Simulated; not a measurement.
Geometry relaxation of Nb₆N₇ (part 1 of 4)

Nb₆N₇ (slab, 26 atoms in the cell), computed with DFT PBE+D3(BJ), scalar-relativistic, plane waves, PAW, no spin polarisation.

The structure derives from an entry of the Crystallography Open Database. The input holds or restrains some coordinates. It belongs to a series of runs on one base structure; here: 1 N2 a cell, tilted, over a bridge Nb-Nb site.

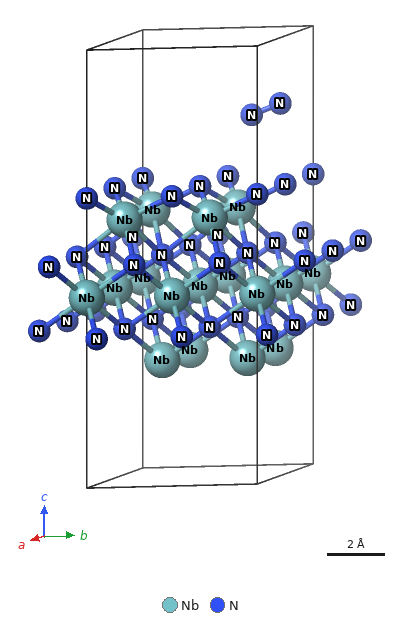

*The structure as given in the input (ball-and-stick view of the cell of the calculation, with the vacuum cut short, seen slightly off an axis; bonded neighbours outside the cell are drawn too). An atom can appear more than once, as a periodic image.*

Near neighbours in the periodic cell (some may lie outside the picture): Nb has 3 N at 2.19 Å; N has 6 Nb at 2.19 to 2.28 Å; Nb has 6 N at 2.01 to 2.28 Å; N has 3 Nb at 2.01 Å; N has 1 N at 1.10 Å.

**Results in brief**

| quantity | value |
| --- | --- |
| outcome | converged under the restraints of the input |
| electrons treated | 226 |
| free energy | −60025.6967 eV |
| work function, top face | 5.70 eV |
| work function, bottom face | 4.86 eV |
| Fermi energy | 2.802 eV |
| gap on the k-point mesh | none (metallic) |
| final volume | 823.72 Å³ |
| work function (upper face) | 5.70 eV |
| largest force (length of the vector) at the end, held atoms and coordinates included | 1.293 eV/Å |
| hardware | 4 threads of AMD EPYC (Zen 5), 16 GiB of memory available, shared host |
| wall time | 3.4 min (CPU time 13 min) |
| peak memory | 2.8 GiB |

**Remarks**

Warnings of the run: the exchange-correlation potential is rough where the density is thin.

**Input**
```yaml
crystal:
  lattice:
    - [6.2011598397, 0.0, 0.0]
    - [-3.1005799199, 5.3703619541, 0.0]
    - [0.0, 0.0, 24.7346322587]
  atoms:
    - { symbol: Nb, position: [0.1666666667, 0.3333333333, 0.3234331489] }
    - { symbol: Nb, position: [0.1666666667, 0.8333333333, 0.3234331489] }
    - { symbol: Nb, position: [0.6666666667, 0.3333333333, 0.3234331489] }
    - { symbol: Nb, position: [0.6666666667, 0.8333333333, 0.3234331489] }
    - { symbol: "N", position: [0.3333333333, 0.1666666667, 0.3746086198] }
    - { symbol: "N", position: [0.3333333333, 0.6666666667, 0.3746086198] }
    - { symbol: "N", position: [0.8333333333, 0.1666666667, 0.3746086198] }
    - { symbol: "N", position: [0.8333333333, 0.6666666667, 0.3746086198] }
    - { symbol: Nb, position: [0.5, 0.5, 0.4257840907] }
    - { symbol: Nb, position: [0.5, 0.0, 0.4257840907] }
    - { symbol: Nb, position: [0.0, 0.5, 0.4257840907] }
    - { symbol: Nb, position: [0.0, 0.0, 0.4257840907] }
    - { symbol: "N", position: [0.6666666667, 0.3333333333, 0.4765352716] }
    - { symbol: "N", position: [0.6666666667, 0.8333333333, 0.4765352716] }
    - { symbol: "N", position: [0.1666666667, 0.3333333333, 0.4765352716] }
    - { symbol: "N", position: [0.1666666667, 0.8333333333, 0.4765352716] }
    - { symbol: Nb, position: [0.8333333333, 0.6666666667, 0.5335673409] }
    - { symbol: Nb, position: [0.8333333333, 0.1666666667, 0.5335673409] }
    - { symbol: Nb, position: [0.3333333333, 0.6666666667, 0.5335673409] }
    - { symbol: Nb, position: [0.3333333333, 0.1666666667, 0.5335673409] }
    - { symbol: "N", position: [0.0, 0.5, 0.570276386] }
    - { symbol: "N", position: [0.0, 0.0, 0.570276386] }
    - { symbol: "N", position: [0.5, 0.5, 0.570276386] }
    - { symbol: "N", position: [0.5, 0.0, 0.570276386] }
    - { symbol: "N", position: [0.0833333333, 0.6666666667, 0.6608376677] }
    - { symbol: "N", position: [0.1124607464, 0.8441759323, 0.6772357284] }
basis:
  ecutwfc: 420
kpoints:
  mp_grid: { grid: [4, 4, 1] }
hamiltonian:
  xc: pbe
  dispersion: d3bj
scf:
  occupations: { method: gaussian, width: 0.1 }
output:
  forces: true
  eigenvalues: true
  write_density: true
  write_potential: true
  elf: true
  volumetric_format: npy
relax:
  adjacent_minimum: "off"
  f_tol: 0.04
  max_steps: 100
  constraints: [{ sites: [0, 1, 2, 3, 4, 5, 6, 7, 8, 9, 10, 11] }]
efield:
  axis: 3
  dipole_correction: true
  ramp_width: 0.04
```

Launched with:
```bash
dft run input.yaml --threads 4 --pin off --max-ram 12288MiB --backend cpu --events-out ev --progress --plain --runs-dir out
```

**Log**
```
Engine: dft, x86_64-unknown-linux-gnu
Pseudopotentials: kind: paw
Pseudopotential: Nb, paw, valence charge 13, recommended cutoff 420 eV (normal), Nb.paw
Pseudopotential: N, paw, valence charge 5, recommended cutoff 420 eV (normal), N.paw
Functional definition: PBE
  parameter kappa = 0.804
  parameter beta = 0.06672455060314922
  exchange = pbe_x(kappa = kappa, mu = beta*pi^2/3)
  correlation = pbe_c(beta = beta)
Crystal: 26 atoms, lattice volume = 823.724 Å³
Basis set: ecut = 420 eV, 16109 PW (Γ), exchange–correlation on 90×90×360 points (8 copies of the dense FFT grid, shifted against one another)
Bands: 139, of which v1, the nominal top of the filled ones, is band 113 counted from 1 (112 counted from 0)
Symmetry: 1 space group operations
Space group: P1 (ITA 1), of the structure as read, at distance tolerance 9.4e-5 Å
k-points: 10 of 16 (time reversal used)
Non-local potential: Nb, projectors of the file, l = 0: 3, l = 1: 2, l = 2: 2, l = 3: 1
Non-local potential: N, projectors of the file, l = 0: 2, l = 1: 2, l = 2: 1
PAW form: soft (Blöchl's): semilocal exchange-correlation on the pseudo side does not see the compensation charge
PAW one-centre angular grid: Nb, 590 points (default); XC on 64 Gauss nodes
PAW one-centre angular grid: N, 110 points (default); XC on 64 Gauss nodes
Initial density: superposition of atomic densities (neutral atoms: chi_scale 0, normalization atom), corrected by the library's trained network
Initial wavefunctions: pseudopotential atomic-orbital guess
Functional: x = pbe(κ = 0.804, μ = 0.2195149727645171), c = pbe(β = 0.06672455060314922)
SCF iter   1: F=—  HF=-60025.308159 eV  |F-HF|=—  |Δ(HF+E_count)|=         —  Δρ=6.83e-3  dr2=4.27e0  ethr=1.77e-3  p=-0.137 e·Å  D=-3.00e-2 V/Å  ΔV_dip=0.74 eV  dr2_dipole=8.54e-1  V_vac-E_F(+/−)=5.61/4.87 eV  ⟨swp⟩=7.3  Hψ=7255  notcnv=0
efield: sawtooth ramp at fractional position 0.9803 (placed from the atoms, in the widest stretch of the axis that holds none; the zero of the levels goes with the place), width 0.0400; the density the first Hamiltonian is built on has a dipole p = -0.137 e·Å; the dipole correction subtracts the counter field D = -3.00e-2 V/Å, which shifts the + side's vacuum level by +0.74 eV against the − side's; the planar-averaged density in the ramp window peaks in size at 5.5e-5 e/Å³
preconditioner: auto → LDOS  [metal: Δε(μ)=0.008 eV  Ē_g=8.181 eV  σ=0.100 eV  W_gap=0.05  n_scr=148 (ndim 8)  ℏωp=14.8 eV  f_vac=0.580  D(μ)=22.55/eV (n_scr^D=148)  β→1.0]
SCF iter   2: F=—  HF=-60025.189137 eV  |F-HF|=—  |Δ(HF+E_count)|=   1.19e-1  Δρ=2.49e-3  dr2=4.24e-1  ethr=1.77e-3  p=-0.158 e·Å  D=-3.47e-2 V/Å  ΔV_dip=0.86 eV  dr2_dipole=9.11e-2  V_vac-E_F(+/−)=5.69/4.83 eV  ⟨swp⟩=1.0  Hψ=1600  notcnv=0  defer=6
SCF iter   3: F=—  HF=-60025.180459 eV  |F-HF|=—  |Δ(HF+E_count)|=   8.68e-3  Δρ=1.56e-3  dr2=6.73e-2  ethr=1.88e-4  p=-0.147 e·Å  D=-3.24e-2 V/Å  ΔV_dip=0.80 eV  dr2_dipole=8.69e-3  V_vac-E_F(+/−)=5.64/4.84 eV  ⟨swp⟩=2.0  Hψ=1674  notcnv=0  defer=56
SCF iter   4: F=—  HF=-60025.177130 eV  |F-HF|=—  |Δ(HF+E_count)|=   3.33e-3  Δρ=1.18e-3  dr2=1.45e-2  ethr=2.98e-5  p=-0.165 e·Å  D=-3.62e-2 V/Å  ΔV_dip=0.90 eV  dr2_dipole=1.45e-3  V_vac-E_F(+/−)=5.71/4.81 eV  ⟨swp⟩=3.0  Hψ=1887  notcnv=0  defer=56
SCF iter   5: F=—  HF=-60025.175656 eV  |F-HF|=—  |Δ(HF+E_count)|=   1.47e-3  Δρ=6.78e-4  dr2=5.18e-3  ethr=6.43e-6  p=-0.159 e·Å  D=-3.48e-2 V/Å  ΔV_dip=0.86 eV  dr2_dipole=2.90e-4  V_vac-E_F(+/−)=5.68/4.82 eV  ⟨swp⟩=3.0  Hψ=2222  notcnv=0  defer=55
SCF iter   6: F=—  HF=-60025.174991 eV  |F-HF|=—  |Δ(HF+E_count)|=   6.64e-4  Δρ=1.68e-4  dr2=6.98e-4  ethr=2.29e-6  p=-0.159 e·Å  D=-3.50e-2 V/Å  ΔV_dip=0.87 eV  dr2_dipole=1.23e-4  V_vac-E_F(+/−)=5.68/4.82 eV  ⟨swp⟩=3.0  Hψ=1763  notcnv=0  defer=55
SCF iter   7: F=—  HF=-60025.174978 eV  |F-HF|=—  |Δ(HF+E_count)|=   1.33e-5  Δρ=3.63e-5  dr2=4.93e-5  ethr=3.09e-7  p=-0.160 e·Å  D=-3.51e-2 V/Å  ΔV_dip=0.87 eV  dr2_dipole=7.47e-6  V_vac-E_F(+/−)=5.68/4.81 eV  ⟨swp⟩=2.1  Hψ=1883  notcnv=0  defer=55
SCF iter   8: F=-60025.174972 eV  HF=-60025.174984 eV  |F-HF|=1.14e-5  |Δ(HF+E_count)|=   5.73e-6  Δρ=1.40e-5  dr2=1.05e-5  ethr=1.77e-8  p=-0.160 e·Å  D=-3.51e-2 V/Å  ΔV_dip=0.87 eV  dr2_dipole=2.83e-6  V_vac-E_F(+/−)=5.68/4.81 eV  ⟨swp⟩=23.9  Hψ=15296  notcnv=0
SCF 1 converged in 8 iterations: F = -60025.174972 eV  dr2 = 1.05e-5
  greatest PAW one-centre occupation: 0.998 electrons in one spin orbital (limit 2), on the Nb atom at site 19 (counted from 0), in its partial waves of l = 0
relax step   1: F+E_penalty+E_count = -60025.17497249 eV  Δ(F+E_penalty+E_count) = +0.000e0 eV  max|allowed force component| = 8.097e-1 eV/Å  Δτ_max = 0.0000 Å  (8 SCF iters, dr2 threshold 4.00e-5 eV, accepted)
Initial density: handed on by an earlier stage of this run
Initial wavefunctions: those handed on with the density
iter 1 solved again at ethr=1.17e-4 eV; its pass at ethr=3.10e-3 eV (dr2=2.65e-1 eV) is discarded
SCF iter   1: F=—  HF=-60025.371585 eV  |F-HF|=—  |Δ(HF+E_count)|=         —  Δρ=9.52e-3  dr2=2.68e-1  ethr=1.17e-4  p=-0.160 e·Å  D=-3.51e-2 V/Å  ΔV_dip=0.87 eV  dr2_dipole=9.42e-3  V_vac-E_F(+/−)=5.69/4.82 eV  ⟨swp⟩=1.9  Hψ=5371  notcnv=0  defer=49
efield: sawtooth ramp at fractional position 0.9803 (handed on by an earlier solve), width 0.0400; the density the first Hamiltonian is built on has a dipole p = -0.160 e·Å; the dipole correction subtracts the counter field D = -3.51e-2 V/Å, which shifts the + side's vacuum level by +0.87 eV against the − side's; the planar-averaged density in the ramp window peaks in size at 4.5e-7 e/Å³
preconditioner: auto → LDOS  [metal: Δε(μ)=0.005 eV  Ē_g=8.207 eV  σ=0.100 eV  W_gap=0.03  n_scr=148 (ndim 8)  ℏωp=14.8 eV  f_vac=0.579  D(μ)=21.14/eV (n_scr^D=136)  β→1.0]
SCF iter   2: F=—  HF=-60025.351159 eV  |F-HF|=—  |Δ(HF+E_count)|=   2.04e-2  Δρ=3.82e-3  dr2=9.76e-2  ethr=1.17e-4  p=-0.202 e·Å  D=-4.43e-2 V/Å  ΔV_dip=1.10 eV  dr2_dipole=2.79e-4  V_vac-E_F(+/−)=5.90/4.80 eV  ⟨swp⟩=4.5  Hψ=2328  notcnv=0  defer=49
SCF iter   3: F=—  HF=-60025.319123 eV  |F-HF|=—  |Δ(HF+E_count)|=   3.20e-2  Δρ=1.53e-3  dr2=2.06e-2  ethr=4.32e-5  p=-0.155 e·Å  D=-3.41e-2 V/Å  ΔV_dip=0.84 eV  dr2_dipole=5.74e-4  V_vac-E_F(+/−)=5.65/4.81 eV  ⟨swp⟩=3.7  Hψ=2238  notcnv=0  defer=49
SCF iter   4: F=—  HF=-60025.317107 eV  |F-HF|=—  |Δ(HF+E_count)|=   2.02e-3  Δρ=1.10e-3  dr2=1.10e-2  ethr=9.13e-6  p=-0.164 e·Å  D=-3.61e-2 V/Å  ΔV_dip=0.89 eV  dr2_dipole=8.69e-5  V_vac-E_F(+/−)=5.70/4.81 eV  ⟨swp⟩=3.0  Hψ=2230  notcnv=0  defer=51
SCF iter   5: F=—  HF=-60025.315346 eV  |F-HF|=—  |Δ(HF+E_count)|=   1.76e-3  Δρ=4.17e-4  dr2=1.77e-3  ethr=4.86e-6  p=-0.165 e·Å  D=-3.63e-2 V/Å  ΔV_dip=0.90 eV  dr2_dipole=4.60e-5  V_vac-E_F(+/−)=5.71/4.81 eV  ⟨swp⟩=2.5  Hψ=1681  notcnv=0  defer=51
SCF iter   6: F=—  HF=-60025.315081 eV  |F-HF|=—  |Δ(HF+E_count)|=   2.65e-4  Δρ=9.48e-5  dr2=1.32e-4  ethr=7.81e-7  p=-0.165 e·Å  D=-3.62e-2 V/Å  ΔV_dip=0.90 eV  dr2_dipole=1.40e-5  V_vac-E_F(+/−)=5.70/4.81 eV  ⟨swp⟩=2.9  Hψ=1854  notcnv=0  defer=51
SCF iter   7: F=-60025.315061 eV  HF=-60025.315068 eV  |F-HF|=7.07e-6  |Δ(HF+E_count)|=   1.33e-5  Δρ=1.84e-5  dr2=6.91e-6  ethr=1.81e-8  p=-0.165 e·Å  D=-3.62e-2 V/Å  ΔV_dip=0.90 eV  dr2_dipole=1.13e-6  V_vac-E_F(+/−)=5.70/4.81 eV  ⟨swp⟩=21.6  Hψ=16044  notcnv=0
SCF 2 converged in 7 iterations: F = -60025.315061 eV  dr2 = 6.91e-6
  greatest PAW one-centre occupation: 0.998 electrons in one spin orbital (limit 2), on the Nb atom at site 16 (counted from 0), in its partial waves of l = 0
relax step   2: F+E_penalty+E_count = -60025.31506053 eV  Δ(F+E_penalty+E_count) = -1.401e-1 eV  max|allowed force component| = 1.710e0 eV/Å  Δτ_max = 0.1949 Å  (7 SCF iters, dr2 threshold 4.10e-5 eV, accepted)
[... from here on the SCF iterations and repeated set-up lines of each step are left out, up to the last step ...]
SCF 3 converged in 7 iterations: F = -60025.391166 eV  dr2 = 3.60e-6
relax step   3: F+E_penalty+E_count = -60025.39116648 eV  Δ(F+E_penalty+E_count) = -7.611e-2 eV  max|allowed force component| = 4.311e-1 eV/Å  Δτ_max = 0.2000 Å  (7 SCF iters, dr2 threshold 1.00e-4 eV, accepted)
SCF 4 converged in 7 iterations: F = -60025.446935 eV  dr2 = 6.57e-6
relax step   4: F+E_penalty+E_count = -60025.44693481 eV  Δ(F+E_penalty+E_count) = -5.577e-2 eV  max|allowed force component| = 3.208e-1 eV/Å  Δτ_max = 0.2000 Å  (7 SCF iters, dr2 threshold 1.18e-5 eV, accepted)
SCF 5 converged in 8 iterations: F = -60025.537225 eV  dr2 = 1.98e-6
relax step   5: F+E_penalty+E_count = -60025.53722486 eV  Δ(F+E_penalty+E_count) = -9.029e-2 eV  max|allowed force component| = 4.643e-1 eV/Å  Δτ_max = 0.1951 Å  (8 SCF iters, dr2 threshold 6.54e-6 eV, accepted)
SCF 6 converged in 7 iterations: F = -60025.617034 eV  dr2 = 1.49e-5
relax step   6: F+E_penalty+E_count = -60025.61703427 eV  Δ(F+E_penalty+E_count) = -7.981e-2 eV  max|allowed force component| = 6.624e-1 eV/Å  Δτ_max = 0.1953 Å  (7 SCF iters, dr2 threshold 1.00e-4 eV, accepted)
SCF 7 converged in 7 iterations: F = -60025.639053 eV  dr2 = 1.05e-5
relax step   7: F+E_penalty+E_count = -60025.63905278 eV  Δ(F+E_penalty+E_count) = -2.202e-2 eV  max|allowed force component| = 4.564e-1 eV/Å  Δτ_max = 0.0941 Å  (7 SCF iters, dr2 threshold 1.00e-4 eV, accepted)
SCF 8 converged in 7 iterations: F = -60025.677664 eV  dr2 = 3.51e-6
relax step   8: F+E_penalty+E_count = -60025.67766377 eV  Δ(F+E_penalty+E_count) = -3.861e-2 eV  max|allowed force component| = 2.169e-1 eV/Å  Δτ_max = 0.2000 Å  (7 SCF iters, dr2 threshold 9.89e-5 eV, accepted)
SCF 9 converged in 7 iterations: F = -60025.652377 eV  dr2 = 9.94e-6
relax step   9: F+E_penalty+E_count = -60025.65237728 eV  Δ(F+E_penalty+E_count) = +2.529e-2 eV  max|allowed force component| = 5.586e-1 eV/Å  Δτ_max = 0.1358 Å  (7 SCF iters, dr2 threshold 1.06e-5 eV, rejected (line search))
SCF 10 converged in 9 iterations: F = -60025.689276 eV  dr2 = 5.55e-8
relax step  10: F+E_penalty+E_count = -60025.68927583 eV  Δ(F+E_penalty+E_count) = -1.161e-2 eV  max|allowed force component| = 7.262e-1 eV/Å  Δτ_max = 0.0666 Å  (9 SCF iters, accepted)
SCF 11 converged in 6 iterations: F = -60025.694011 eV  dr2 = 4.05e-6
relax step  11: F+E_penalty+E_count = -60025.69401114 eV  Δ(F+E_penalty+E_count) = -4.735e-3 eV  max|allowed force component| = 4.240e-2 eV/Å  Δτ_max = 0.1000 Å  (6 SCF iters, dr2 threshold 1.00e-4 eV, accepted)
SCF 12 converged in 4 iterations: F = -60025.694014 eV  dr2 = 9.10e-8
relax step  12: F+E_penalty+E_count = -60025.69401423 eV  Δ(F+E_penalty+E_count) = -3.088e-6 eV  max|allowed force component| = 4.225e-2 eV/Å  Δτ_max = 0.0000 Å  (4 SCF iters, accepted)
SCF 13 converged in 8 iterations: F = -60025.694380 eV  dr2 = 3.02e-8
relax step  13: F+E_penalty+E_count = -60025.69437986 eV  Δ(F+E_penalty+E_count) = -3.656e-4 eV  max|allowed force component| = 3.925e-1 eV/Å  Δτ_max = 0.0568 Å  (8 SCF iters, accepted)
SCF 14 converged in 7 iterations: F = -60025.695850 eV  dr2 = 4.81e-7
relax step  14: F+E_penalty+E_count = -60025.69584970 eV  Δ(F+E_penalty+E_count) = -1.470e-3 eV  max|allowed force component| = 3.324e-2 eV/Å  Δτ_max = 0.0590 Å  (7 SCF iters, dr2 threshold 1.00e-4 eV, accepted)
SCF 15 converged in 4 iterations: F = -60025.695850 eV  dr2 = 3.17e-8
relax step  15: F+E_penalty+E_count = -60025.69585008 eV  Δ(F+E_penalty+E_count) = -3.884e-7 eV  max|allowed force component| = 3.312e-2 eV/Å  Δτ_max = 0.0000 Å  (4 SCF iters, accepted)
SCF 16 converged in 9 iterations: F = -60025.695171 eV  dr2 = 2.41e-8
relax step  16: F+E_penalty+E_count = -60025.69517080 eV  Δ(F+E_penalty+E_count) = +6.793e-4 eV  max|allowed force component| = 6.021e-1 eV/Å  Δτ_max = 0.0858 Å  (9 SCF iters, rejected (line search))
SCF 17 converged in 8 iterations: F = -60025.696268 eV  dr2 = 1.39e-8
relax step  17: F+E_penalty+E_count = -60025.69626806 eV  Δ(F+E_penalty+E_count) = -4.180e-4 eV  max|allowed force component| = 2.283e-1 eV/Å  Δτ_max = 0.0418 Å  (8 SCF iters, accepted)
SCF 18 converged in 6 iterations: F = -60025.696425 eV  dr2 = 2.55e-6
relax step  18: F+E_penalty+E_count = -60025.69642517 eV  Δ(F+E_penalty+E_count) = -1.571e-4 eV  max|allowed force component| = 1.138e-1 eV/Å  Δτ_max = 0.0163 Å  (6 SCF iters, dr2 threshold 5.17e-5 eV, accepted)
SCF 19 converged in 7 iterations: F = -60025.696731 eV  dr2 = 7.53e-7
relax step  19: F+E_penalty+E_count = -60025.69673138 eV  Δ(F+E_penalty+E_count) = -3.062e-4 eV  max|allowed force component| = 2.033e-2 eV/Å  Δτ_max = 0.0254 Å  (7 SCF iters, dr2 threshold 3.22e-6 eV, accepted)
iter 1 solved again at ethr=3.35e-10 eV; its pass at ethr=3.10e-3 eV (dr2=7.57e-7 eV) is discarded
SCF iter   1: F=—  HF=-60025.696741 eV  |F-HF|=—  |Δ(HF+E_count)|=         —  Δρ=8.93e-6  dr2=7.57e-7  ethr=3.35e-10  p=-0.155 e·Å  D=-3.40e-2 V/Å  ΔV_dip=0.84 eV  dr2_dipole=2.31e-11  V_vac-E_F(+/−)=5.70/4.86 eV  ⟨swp⟩=1.0  Hψ=3280  notcnv=0
efield: sawtooth ramp at fractional position 0.9803 (handed on by an earlier solve), width 0.0400; the density the first Hamiltonian is built on has a dipole p = -0.155 e·Å; the dipole correction subtracts the counter field D = -3.40e-2 V/Å, which shifts the + side's vacuum level by +0.84 eV against the − side's; the planar-averaged density in the ramp window peaks in size at 3.6e-7 e/Å³
preconditioner: auto → LDOS  [metal: Δε(μ)=0.027 eV  Ē_g=8.227 eV  σ=0.100 eV  W_gap=0.15  n_scr=148 (ndim 8)  ℏωp=14.8 eV  f_vac=0.575  D(μ)=14.08/eV (n_scr^D=78)  β→1.0]
SCF iter   2: F=—  HF=-60025.696732 eV  |F-HF|=—  |Δ(HF+E_count)|=   8.75e-6  Δρ=8.92e-6  dr2=7.90e-7  ethr=3.35e-10  p=-0.155 e·Å  D=-3.40e-2 V/Å  ΔV_dip=0.84 eV  dr2_dipole=1.10e-9  V_vac-E_F(+/−)=5.70/4.86 eV  ⟨swp⟩=3.0  Hψ=2417  notcnv=0
SCF iter   3: F=—  HF=-60025.696732 eV  |F-HF|=—  |Δ(HF+E_count)|=   5.55e-8  Δρ=9.09e-6  dr2=7.68e-7  ethr=3.35e-10  p=-0.155 e·Å  D=-3.40e-2 V/Å  ΔV_dip=0.84 eV  dr2_dipole=2.05e-11  V_vac-E_F(+/−)=5.70/4.86 eV  ⟨swp⟩=3.0  Hψ=2063  notcnv=0
SCF iter   4: F=-60025.696732 eV  HF=-60025.696732 eV  |F-HF|=4.72e-8  |Δ(HF+E_count)|=   9.60e-8  Δρ=2.71e-6  dr2=8.32e-8  ethr=4.42e-11  p=-0.155 e·Å  D=-3.40e-2 V/Å  ΔV_dip=0.84 eV  dr2_dipole=1.72e-10  V_vac-E_F(+/−)=5.70/4.86 eV  ⟨swp⟩=10.3  Hψ=11683  notcnv=0
SCF 20 converged in 4 iterations: F = -60025.696732 eV  dr2 = 8.32e-8
relax step  20: F+E_penalty+E_count = -60025.69673180 eV  Δ(F+E_penalty+E_count) = -4.158e-7 eV  max|allowed force component| = 2.002e-2 eV/Å  Δτ_max = 0.0000 Å  (4 SCF iters, accepted)
```

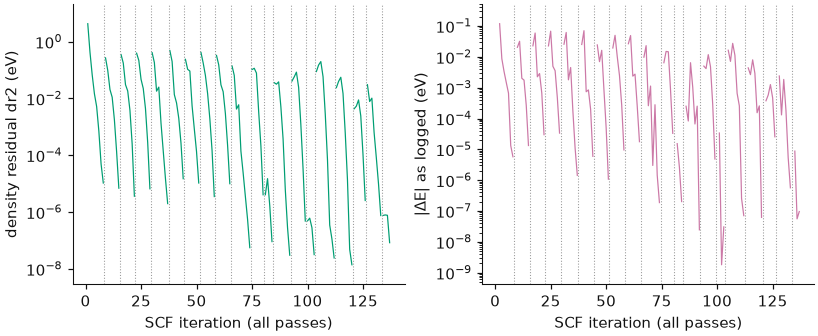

*Convergence of the self-consistent field: density residual dr2 and size of the energy change against the SCF iteration. The dotted lines part the SCF passes of the relaxation: geometry steps, rejected trials and re-solves on a re-selected basis.*

The 20 passes take 4 to 9 iterations each, 137 in all.
